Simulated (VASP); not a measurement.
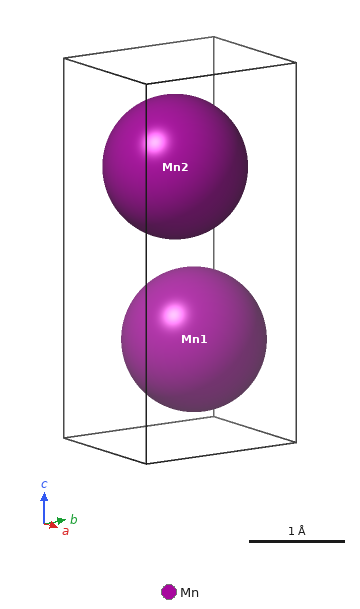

**Figure 1.** The structure as given in the input (spheres-only view of the cell of the calculation, seen slightly off an axis; atoms are numbered from 1 in the order of the input).

# Optical-spectrum calculation, with input and output: Mn (part 1 of 4)

The run: optical-spectrum calculation of Mn (P-1, 2 atoms in the cell). Method and program: Kohn-Sham DFT of a periodic cell, PBE with ULG, VASP PAW PBE potentials, recommended, spin-polarised (VASP 6.6.1).

The structure derives from a Materials Project entry.

OSZICAR:
```
N       E                     dE             d eps       ncg     rms          rms(c)
DAV:   1     0.274471842495E+03    0.27447E+03   -0.11716E+04  3088   0.974E+02
DAV:   2    -0.230207115658E+01   -0.27677E+03   -0.25838E+03  2989   0.303E+02
DAV:   3    -0.194044772768E+02   -0.17102E+02   -0.16800E+02  3510   0.795E+01
DAV:   4    -0.195158723723E+02   -0.11140E+00   -0.11133E+00  3447   0.647E+00
DAV:   5    -0.195161913374E+02   -0.31897E-03   -0.31896E-03  3277   0.333E-01
DAV:   6    -0.195161934784E+02   -0.21410E-05   -0.21409E-05  2702   0.236E-02
DAV:   7    -0.195161934966E+02   -0.18173E-07   -0.19201E-07  2362   0.254E-03
DAV:   8    -0.195161934985E+02   -0.19031E-08   -0.20495E-08  2159   0.915E-04    0.222E+01
DAV:   9    -0.176191464860E+02    0.18970E+01   -0.45168E+00  3139   0.249E+01    0.716E+00
DAV:  10    -0.178650934297E+02   -0.24595E+00   -0.66326E-01  3203   0.491E+00    0.627E+00
DAV:  11    -0.180061825486E+02   -0.14109E+00   -0.28846E+00  3263   0.647E+00    0.672E+00
DAV:  12    -0.178083608575E+02    0.19782E+00   -0.61077E-01  3255   0.375E+00    0.170E+00
DAV:  13    -0.178265645474E+02   -0.18204E-01   -0.61262E-02  3694   0.102E+00    0.145E+00
DAV:  14    -0.178434345386E+02   -0.16870E-01   -0.63771E-02  3861   0.102E+00    0.872E-01
DAV:  15    -0.178502646283E+02   -0.68301E-02   -0.45104E-02  3947   0.875E-01    0.504E-01
DAV:  16    -0.178524604437E+02   -0.21958E-02   -0.74572E-03  3548   0.349E-01    0.421E-01
DAV:  17    -0.178525378616E+02   -0.77418E-04   -0.10632E-03  3385   0.140E-01    0.304E-01
DAV:  18    -0.178520698177E+02    0.46804E-03   -0.23535E-03  3759   0.189E-01    0.117E-01
DAV:  19    -0.178521693516E+02   -0.99534E-04   -0.10816E-04  3213   0.538E-02    0.942E-02
DAV:  20    -0.178522143300E+02   -0.44978E-04   -0.45606E-05  2489   0.353E-02    0.578E-02
DAV:  21    -0.178522230375E+02   -0.87075E-05   -0.66499E-05  2605   0.343E-02
   1 F= -.17866468E+02 E0= -.17866456E+02  d E =-.352015E-04  mag=    -0.0010
 imaginary and real dielectric function
```

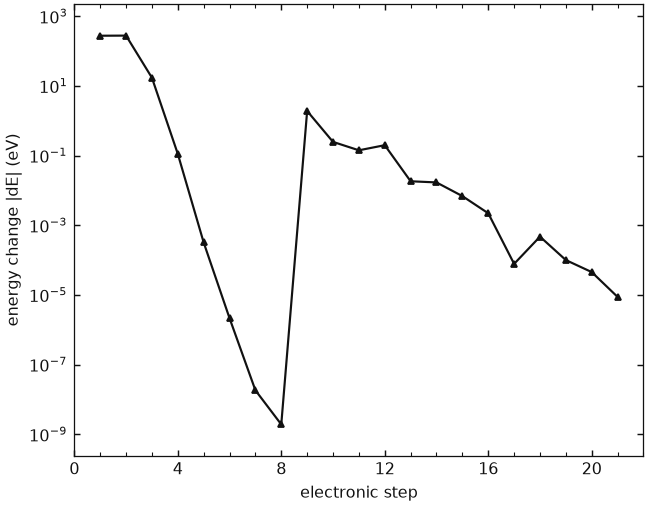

**Figure 2.** Convergence of the self-consistent field: energy change |dE| against the electronic step. It takes 21 electronic steps.

Parts of OUTCAR:
```
EDIFF = 1E-5
   ENCUT = 520
   GGA = PE
   ISIF = 2
   ISMEAR = 1
   ISPIN = 2
   IVDW = 3
   LASPH = True
   LORBIT = 11
   LREAL = False
   NELM = 150
   NELMDL = -8
   PREC = Accurate
  IVDW =   3
  VDW_C6 =    0.073 Jnm^6/mol
  VDW_R0 =    2.961 A
  VDW_RADIUS =    50.000 A
  VDW_S6 =    0.7012 A
  VDW_D =    0.6966 A

 ion  position               nearest neighbor table
   1  0.349  0.677  0.246-   2 2.43   2 2.45   2 2.46   2 2.48   2 2.49   2 2.52
   2  0.685  0.366  0.741-   1 2.43   1 2.45   1 2.46   1 2.48   1 2.49   1 2.52

  LATTYP: Found a hexagonal cell.
 ALAT       =     2.4836457705
 C/A-ratio  =     1.6210826229

  Lattice vectors:

 A1 = (   2.4836457705,   0.0000000000,   0.0000000000)
 A2 = (  -1.2418228853,   2.1509003313,   0.0000000000)
 A3 = (   0.0000000000,   0.0000000000,   4.0261950000)

Analysis of symmetry for initial positions (statically):
=====================================================================
 Subroutine PRICEL returns:
 Original cell was already a primitive cell.

 Routine SETGRP: Setting up the symmetry group for a
 hexagonal supercell.

 Subroutine GETGRP returns: Found  2 space group operations
 (whereof  1 operations were pure point group operations)
 out of a pool of 24 trial point group operations.

The static configuration has the point symmetry C_1 .
 The point group associated with its full space group is S_2 .

Analysis of symmetry for dynamics (positions and initial velocities):
=====================================================================
 Subroutine PRICEL returns:
 Original cell was already a primitive cell.

 Routine SETGRP: Setting up the symmetry group for a
 hexagonal supercell.

 Subroutine GETGRP returns: Found  2 space group operations
 (whereof  1 operations were pure point group operations)
 out of a pool of 24 trial point group operations.

The dynamic configuration has the point symmetry C_1 .
 The point group associated with its full space group is S_2 .

Analysis of structural, dynamic, and magnetic symmetry:
=====================================================================
 Subroutine PRICEL returns:
 Original cell was already a primitive cell.

 Routine SETGRP: Setting up the symmetry group for a
 hexagonal supercell.

 Subroutine GETGRP returns: Found  1 space group operations
 (whereof  1 operations were pure point group operations)
 out of a pool of 24 trial point group operations.

The overall configuration has the point symmetry C_1 .

 Subroutine INISYM returns: Found  1 space group operations
 (whereof  1 operations are pure point group operations),
 and found     1 'primitive' translations

----------------------------------------------------------------------------------------

                                     Primitive cell

  volume of cell :      21.5082

  direct lattice vectors                    reciprocal lattice vectors
     2.483645770  0.000000000  0.000000000     0.402633907  0.232460795  0.000000000
    -1.241822885  2.150900331  0.000000000     0.000000000  0.464921589  0.000000000
     0.000000000  0.000000000  4.026195000     0.000000000  0.000000000  0.248373464

  length of vectors
     2.483645770  2.483645771  4.026195000     0.464921589  0.464921589  0.248373464

  position of ions in fractional coordinates (direct lattice)
     0.349351000  0.676618000  0.245673000
     0.684788000  0.366053000  0.740784000

  ion indices of the primitive-cell ions
   primitive index   ion index
                 1           1
                 2           2

----------------------------------------------------------------------------------------

 KPOINTS: k-points

Automatic generation of k-mesh.
 Grid dimensions read from file:
 generate k-points for:    4    4    2

 Generating k-lattice:

  Cartesian coordinates                     Fractional coordinates (reciprocal lattice)
     0.100658477  0.058115199  0.000000000     0.250000000  0.000000000  0.000000000
     0.000000000  0.116230397  0.000000000     0.000000000  0.250000000  0.000000000
     0.000000000  0.000000000  0.124186732     0.000000000  0.000000000  0.500000000

  Length of vectors
     0.116230397  0.116230397  0.124186732

  Shift w.r.t. Gamma in fractional coordinates (k-lattice)
     0.000000000  0.000000000  0.000000000

 Subroutine IBZKPT returns following result:
 ===========================================

 Found     20 irreducible k-points:

 Following reciprocal coordinates:
            Coordinates               Weight
  0.000000  0.000000  0.000000      1.000000
  0.250000  0.000000  0.000000      2.000000
  0.000000  0.250000  0.000000      2.000000
 -0.250000  0.250000  0.000000      2.000000
  0.500000  0.000000  0.000000      1.000000
  0.000000  0.500000  0.000000      1.000000
  0.500000  0.500000  0.000000      1.000000
  0.250000  0.250000  0.000000      2.000000
 -0.250000  0.500000  0.000000      2.000000
  0.500000  0.250000  0.000000      2.000000
  0.000000  0.000000  0.500000      1.000000
  0.250000  0.000000  0.500000      2.000000
  0.000000  0.250000  0.500000      2.000000
 -0.250000  0.250000  0.500000      2.000000
  0.500000  0.000000  0.500000      1.000000
  0.000000  0.500000  0.500000      1.000000
  0.500000  0.500000  0.500000      1.000000
  0.250000  0.250000  0.500000      2.000000
 -0.250000  0.500000  0.500000      2.000000
  0.500000  0.250000  0.500000      2.000000
   k-points           NKPTS =     20   k-points in BZ     NKDIM =     20   number of bands    NBANDS=     37
   number of dos      NEDOS =   1000   number of ions     NIONS =      2
   total plane-waves  NPLWV =   9720
   dimension x,y,z NGX =    18 NGY =   18 NGZ =   30
   dimension x,y,z NGXF=    36 NGYF=   36 NGZF=   60
   ions per type =               2
   NGX,Y,Z   is equivalent  to a cutoff of  12.05, 12.05, 12.39 a.u.
   NGXF,Y,Z  is equivalent  to a cutoff of  24.10, 24.10, 24.77 a.u.
 SYSTEM =  unknown system
   PREC   = accura    normal or accurate (medium, high low for compatibility)
   ISTART =      0    job   : 0-new  1-cont  2-samecut
   ICHARG =      2    charge: 1-file 2-atom 10-const
   ISPIN  =      2    spin polarized calculation?
   LNONCOLLINEAR =      F non collinear calculations
   LSORBIT =      F    spin-orbit coupling
   LASPH  =      T    aspherical Exc in radial PAW
   ENCUT  =  520.0 eV  38.22 Ry    6.18 a.u.   4.62  4.62  7.49*2*pi/ulx,y,z
   NELM   =    150;   NELMIN=  2; NELMDL= -8     # of ELM steps
   EDIFF  = 0.1E-04   stopping-criterion for ELM
   LREAL  =      F    real-space projection
   EDIFFG = 0.1E-03   stopping-criterion for IOM
   NSW    =      0    number of steps for IOM
   IBRION =     -1    ionic relax: 0-MD 1-quasi-New 2-CG
   NFREE  =      0    steps in history (QN), initial steepest desc. (CG)
   ISIF   =      2    stress and relaxation
   ISYM   =      2    0-nonsym 1-usesym 2-fastsym
   POTIM  = 0.5000    time-step for ionic-motion
   TEBEG  =    0.0;   TEEND  =   0.0 temperature during run
   PSTRESS=    0.0 pullay stress
   NELECT =      26.0000    total number of electrons
   NUPDOWN=      -1.0000    fix difference up-down
   EMIN   =  10.00;   EMAX   =-10.00  energy-range for DOS
   EFERMI =   0.00;   METHOD = LEGACY
   ISMEAR =     1;   SIGMA  =   0.10  broadening in eV -4-tet -1-fermi 0-gaus
   EFERMI_NEDOS =   21; number of points for ismear=-14 and -15
   IALGO  =     38    algorithm
   IMIX   =      4    mixing-type and parameters
     AMIX     =   0.40;   BMIX     =  1.00
     AMIX_MAG =   1.60;   BMIX_MAG =  1.00
  volume/ion in A,a.u.               =      10.75        72.57
  Fermi-wavevector in a.u.,A,eV,Ry     =   1.743938  3.295565 41.379665  3.041320
  Thomas-Fermi vector in A             =   2.815914
   LORBIT       =     11    0 simple, 1 ext, 2 COOP (PROOUT), +10 PAW based schemes
   GGA     = PE    functional components
   LHFCALC =     F    Hartree Fock is set to
   AEXX    =    0.0000 exact exchange contribution
   IVDW    =     3    specifies the selected vdW correction
   LEPSILON=     F    determine dielectric tensor
   LRPA    =     F    only Hartree local field effects (RPA)
 spin polarized calculation
 Methfessel and Paxton  Order N= 1 SIGMA  =   0.10
  energy-cutoff  :      520.00
  volume of cell :       21.51
 maximum number of plane-waves:       584
   NGX =  9   NGY =  9   NGZ = 15

 number of electron      25.9999988 magnetization       0.0000920

 number of electron      25.9999988 magnetization      -0.0019026

 Free energy of the ion-electron system (eV)
  ---------------------------------------------------
  ext. energy  EPLUGINS =         0.00000000
  ---------------------------------------------------
  free energy    TOTEN  =       -17.85222304 eV

  energy without entropy =      -17.85218784  energy(sigma->0) =      -17.85221130

 E-fermi :  10.3734     XC(G=0): -13.9989     alpha+bet :-19.1602

 val. band max:       10.3570921559   @ k =   0.2500   0.0000   0.5000
 cond. band min:      10.3782813758   @ k =   0.0000   0.2500   0.5000
 fundamental gap:      0.0211892199
 Fermi energy:        10.3734464490

 spin component 1

 k-point     1 :       0.0000    0.0000    0.0000
  band No.  band energies     occupation
      1     -37.9381      1.00000
      2     -37.3640      1.00000
      3     -37.3551      1.00000
      4     -36.8233      1.00000
      5     -36.8223      1.00000
      6     -36.7990      1.00000
      7       2.1909      1.00000
      8       5.9955      1.00000
      9       9.4041      1.00000
     10       9.4224      1.00000
     11       9.4943      1.00000
     12      10.0031      1.00000
     13      10.0391      1.00001
     14      10.3249      0.86221
     15      10.5130     -0.03192
     16      11.0967     -0.00000
     17      12.1011     -0.00000
     18      12.3022     -0.00000
     19      19.6768      0.00000
     20      31.0935      0.00000
     21      34.3518      0.00000
     22      34.4071      0.00000
     23      36.7184      0.00000
     24      36.8970      0.00000
     25      37.8790      0.00000

 k-point     2 :       0.2500    0.0000    0.0000
  band No.  band energies     occupation
      1     -37.8346      1.00000
      2     -37.6425      1.00000
      3     -37.4301      1.00000
      4     -37.1118      1.00000
      5     -36.8856      1.00000
      6     -36.8214      1.00000
      7       4.2845      1.00000
      8       6.9863      1.00000
      9       7.9557      1.00000
     10       8.4066      1.00000
     11       9.4446      1.00000
     12       9.7727      1.00000
     13      10.0600      1.00004
     14      10.6719     -0.00010
     15      10.7824     -0.00000
     16      11.1711     -0.00000
     17      12.3930      0.00000
     18      16.8619      0.00000
     19      19.7305      0.00000
     20      24.9846      0.00000
     21      29.8557      0.00000
     22      30.9908      0.00000
     23      31.6727      0.00000
     24      34.1995      0.00000
     25      36.7292      0.00000

 k-point     3 :       0.0000    0.2500    0.0000
  band No.  band energies     occupation
      1     -37.8391      1.00000
      2     -37.6475      1.00000
      3     -37.4258      1.00000
      4     -37.1111      1.00000
      5     -36.8851      1.00000
      6     -36.8165      1.00000
      7       4.2797      1.00000
      8       6.9427      1.00000
      9       7.8768      1.00000
     10       8.4404      1.00000
     11       9.4993      1.00000
     12       9.7245      1.00000
     13      10.2006      1.01732
     14      10.6718     -0.00010
     15      10.7430     -0.00000
     16      11.1692     -0.00000
     17      12.4536      0.00000
     18      16.7786      0.00000
     19      19.7168      0.00000
     20      25.0068      0.00000
     21      29.8415      0.00000
     22      31.0671      0.00000
     23      31.6167      0.00000
     24      34.0839      0.00000
     25      36.8529      0.00000

 k-point     4 :      -0.2500    0.2500    0.0000
  band No.  band energies     occupation
      1     -37.8315      1.00000
      2     -37.6383      1.00000
      3     -37.4340      1.00000
      4     -37.1134      1.00000
      5     -36.8847      1.00000
      6     -36.8247      1.00000
      7       4.2877      1.00000
      8       7.0128      1.00000
      9       8.0170      1.00000
     10       8.3799      1.00000
     11       9.4186      1.00000
     12       9.8058      1.00000
     13       9.9480      1.00000
     14      10.6683     -0.00012
     15      10.8158     -0.00000
     16      11.1675     -0.00000
     17      12.3639     -0.00000
     18      16.9182      0.00000
     19      19.7401      0.00000
     20      24.9651      0.00000
     21      29.8465      0.00000
     22      30.9297      0.00000
     23      31.7213      0.00000
     24      34.2683      0.00000
     25      36.6694      0.00000
```

Launch command: `mpirun -np 1 vasp_std > vasp.out`.
